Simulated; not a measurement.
Consider this structure.

```
Ga N
1.0
     3.18000    0.00000    0.00000
    -1.59000    2.75396    0.00000
     0.00000    0.00000    5.16600
Ga N
2 2
Direct
  0.33333 0.66667 0.99897
  0.66667 0.33333 0.49897
  0.33333 0.66667 0.37603
  0.66667 0.33333 0.87603
```

Question: Characterise the structure given above.

Answer: The structure is one of GaN. The symmetry is that of P6_3mc (No. 186), on a primitive hexagonal lattice. The structure type is wurtzite. Cell content 2 Ga, 2 N; Z = 2. The polyhedra are GaN4 tetrahedra; they share corners. Ga is linked to four N in a tetrahedral arrangement at 1.94 to 1.95 Å. Each N is bonded to four Ga in a tetrahedral arrangement at 1.94 to 1.95 Å. The bonds build a three-dimensional framework.

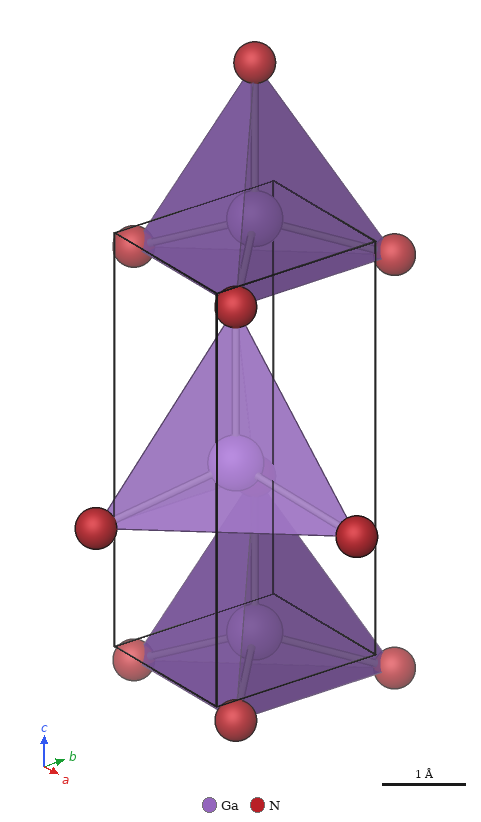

Polyhedral representation of a periodic structure, projected slightly off an axis. Thin lines show the conventional unit cell, with boundary atoms drawn in all their periodic places. Some neighbours outside the box are added. Colours: gallium purple, nitrogen red.

The structure was taken from a structure as deposited in the Crystallography Open Database. The atoms were relaxed in a fixed cell with DFT PBE, scalar-relativistic, plane waves, PAW.

At this level of theory the cell isn't at rest (compressed, at 7 GPa), so its distances can differ from those at equilibrium, the more so the softer the solid.

Time and hardware: a run of the PBE relaxation behind this (4 atoms in its input) needed 7 s of wall time on one thread of AMD EPYC 9R45 (Zen 5), with a peak memory of 0.45 GiB. The command was `dft run input.yaml --threads 1 --pin off --max-ram 2560MiB --backend cpu --events-out ev --progress --plain --runs-dir out`. The host was shared with other jobs. The program was a development build.
